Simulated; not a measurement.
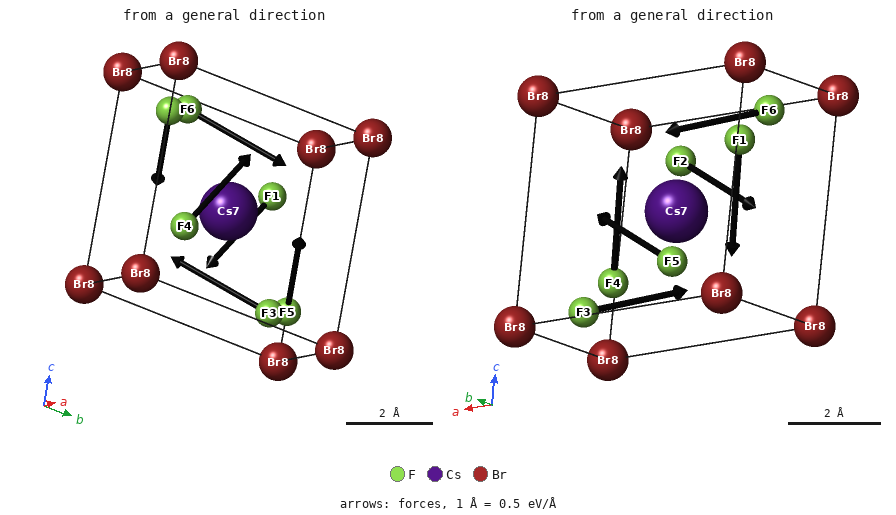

An orthographic spheres-only view of the structure, from two general directions. One simulation cell is framed, with atoms on its boundary repeated. The arrows are the computed forces on the atoms.

System: CsBrF6. Setup: unnamed code, DFT, PAW plane waves, PBE; a cutoff energy of 420 eV, 5×5×5 k-mesh, Fermi-Dirac smearing of 0.1 eV, no spin polarisation.

Judging by the arrows, is the geometry relaxed?

No. The atoms still feel forces of up to about 1.2 eV/Å, far above a usual threshold of 0.01 to 0.03 eV/Å.

Provenance: a structure as deposited in the Crystallography Open Database, scaled to 98.1 % of the listed volume; not relaxed. The program was used for an electronic-structure calculation on it.

The run behind this (8 atoms in its input) took 74 s on one thread (processor not recorded). The program was a development build.
